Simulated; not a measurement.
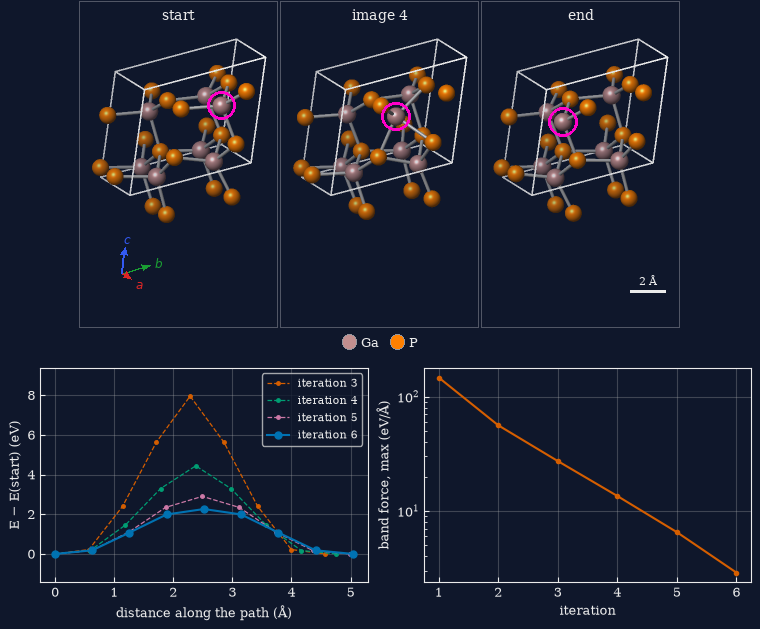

A nudged-elastic-band calculation for a defect cell of composition Ga₇P₈ (cell charge −3) with a Ga vacancy (15 atoms in the cell). Images are numbered from 0 (start) to 8 (end). The plot follows the band through its iterations. The picture is a ball-and-stick view of the reduced simulation cell (origin moved), seen slightly off an axis. The moving atom is ringed, with any periodic copies. Lengths and directions refer to the drawn axes. Bonds to atoms that aren't drawn are left out.

Level of theory: DFT PBE, scalar-relativistic, plane waves, PAW.

Input
```yaml
crystal:
  lattice:
    - [0.0, 5.5050736239, -5.5050736239]
    - [5.5050736239, 5.5050736239, 0.0]
    - [5.5050736239, 0.0, -5.5050736239]
  atoms:
    - { symbol: Ga, position: [0.0141410706, 0.4858589294, 0.5141410706] }
    - { symbol: Ga, position: [0.4858589294, 0.0141410706, 0.5141410706] }
    - { symbol: Ga, position: [0.4858589294, 0.4858589294, 0.5141410706] }
    - { symbol: Ga, position: [0.0141410706, 0.0141410706, 0.9858589294] }
    - { symbol: Ga, position: [0.0141410706, 0.4858589294, 0.9858589294] }
    - { symbol: Ga, position: [0.4858589294, 0.0141410706, 0.9858589294] }
    - { symbol: Ga, position: [0.5, 0.5, 1.0] }
    - { symbol: P, position: [0.1149306531, 0.1149306531, 0.1552080408] }
    - { symbol: P, position: [0.1214452262, 0.6261849246, 0.1261849246] }
    - { symbol: P, position: [0.6261849246, 0.1214452262, 0.1261849246] }
    - { symbol: P, position: [0.6261849246, 0.6261849246, 0.1261849246] }
    - { symbol: P, position: [0.1149306531, 0.1149306531, 0.6149306531] }
    - { symbol: P, position: [0.1149306531, 0.6552080408, 0.6149306531] }
    - { symbol: P, position: [0.6552080408, 0.1149306531, 0.6149306531] }
    - { symbol: P, position: [0.6261849246, 0.6261849246, 0.6214452262] }
total_charge: -3
basis:
  ecutwfc: 420
kpoints:
  mp_grid: { grid: [4, 4, 4] }
hamiltonian:
  xc: pbe
scf:
  occupations: { method: gaussian, width: 0.05 }
output:
  forces: true
neb:
  images: 7
  f_tol: 0.05
  max_iterations: 60
  order_check: false
  final_atoms:
    - { symbol: Ga, position: [0.0141410706, -0.0141410706, 0.5141410706] }
    - { symbol: Ga, position: [0.4858589294, -0.0141410706, 0.5141410706] }
    - { symbol: Ga, position: [0.4858589294, 0.5141410706, 0.5141410706] }
    - { symbol: Ga, position: [0.0141410706, -0.0141410706, 0.9858589294] }
    - { symbol: Ga, position: [0.0141410706, 0.5141410706, 0.9858589294] }
    - { symbol: Ga, position: [0.5, 0.0, 1.0] }
    - { symbol: Ga, position: [0.4858589294, 0.5141410706, 0.9858589294] }
    - { symbol: P, position: [0.1214452238, 0.1261849254, 0.1261849254] }
    - { symbol: P, position: [0.1149306524, 0.6149306524, 0.1552080428] }
    - { symbol: P, position: [0.6261849254, 0.1261849254, 0.1261849254] }
    - { symbol: P, position: [0.6261849254, 0.6214452238, 0.1261849254] }
    - { symbol: P, position: [0.1149306524, 0.1552080428, 0.6149306524] }
    - { symbol: P, position: [0.1149306524, 0.6149306524, 0.6149306524] }
    - { symbol: P, position: [0.6261849254, 0.1261849254, 0.6214452238] }
    - { symbol: P, position: [0.6552080428, 0.6149306524, 0.6149306524] }
  climbing: false
```

Command:
```bash
dft run input.yaml --threads 4 --pin off --max-ram 9216MiB --backend cpu --events-out ev --progress --plain --runs-dir out
```

How did the profile develop, and is the result final?

The result isn't final. The run hit its time limit after 6 iterations, unconverged. The largest component of the band force went from 150 to 2.9 eV/Å. The barrier read from it is provisional: over the last two iterations the highest image moved from 4.44 eV to 2.26 eV. The first iteration put the highest image at 46.86 eV. The two ends have the same energy, and the highest point, image 4, lies 2.26 eV above the start.

Limits of the set-up: the periodic images lie only 7.8 Å apart, so the values are limited by the cell's size; the cell is charged, on a uniform background, and energies carry no finite-size correction.

The PBE path search behind this (15 atoms in its input) was stopped at its time limit after 41 min of wall time on 4 threads of Arm Neoverse V1, with a peak memory of 4.5 GiB. The host was shared with other jobs. The program was a development build.
